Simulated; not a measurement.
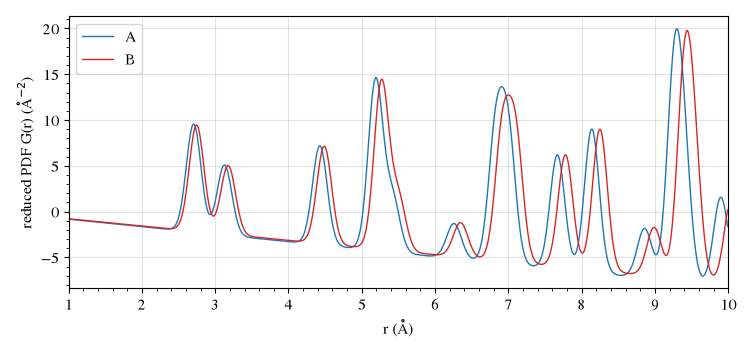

Each curve is a calculated X-ray PDF: distances of the static structure, each pair weighted by the product of the atomic numbers (X-ray weights at Q = 0), broadened by Gaussians with σ = 0.10 Å. No termination ripples are included. Both curves are of Mo in space group Im-3m, for two cells of different size. A: coordinates from a relaxation with DFT, PBEsol, plane waves (420 eV) with PAW, scalar-relativistic; B: coordinates from a relaxation with the program, DFT, RPBE, plane waves (420 eV) with PAW, scalar-relativistic.

**Which cell is the larger, and by how much?**

Cell B is larger: the volume of B is 4.4 % above that of A (15.36 and 16.03 Å³ per atom), a mean linear change of 1.4 %. The shortest distance is 2.712 Å in A and 2.751 Å in B.

**Give both cells.**

Cell A: a = 3.132 Å, b = 3.132 Å, c = 3.132 Å, α = 90.00°, β = 90.00°, γ = 90.00°
Cell B: a = 3.177 Å, b = 3.177 Å, c = 3.177 Å, α = 90.00°, β = 90.00°, γ = 90.00°

Wall times: PBEsol relaxation, 0.97 s; RPBE relaxation, 2.5 s. They ran on 4 threads (processor not recorded). Each time covers all that its run computed. The program was a development build.
